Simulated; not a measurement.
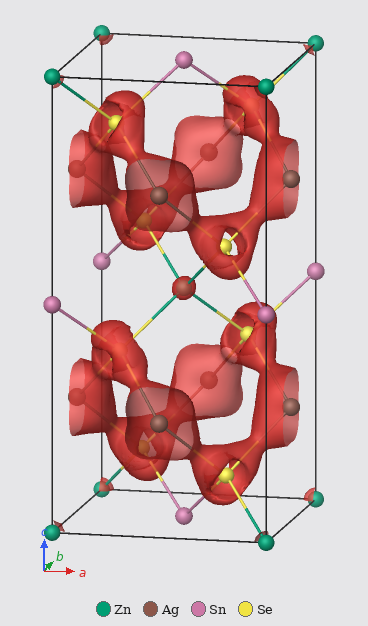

ZnAg2SnSe4. Density of the Kohn–Sham states from −5.4 to −3.6 eV about the Fermi level (the lower third of the occupied valence band), scaled to one electron a cell: red surface at 0.01 1/Å³, in the conventional cell seen slightly off an axis.

Space group I-42m. The cell comes from a database of computed structures, not from a measurement.

The calculation used DFT PBE, scalar-relativistic, plane waves, PAW.

Core electrons are frozen (PAW), so the fields are smoothed inside the atomic spheres.

**Describe these states.**

Projected on a minimal set of atomic orbitals (Löwdin), they are Ag 4d (50 %) and Se 4p (40 %). In space (atomic cells sized by Bader volumes) the density divides as Ag about 50 %, Se about 40 %, Zn little and Sn little.

The run took 51 s on 2 threads of Arm Neoverse V1, with other jobs on the host, peak memory 0.8 GiB.
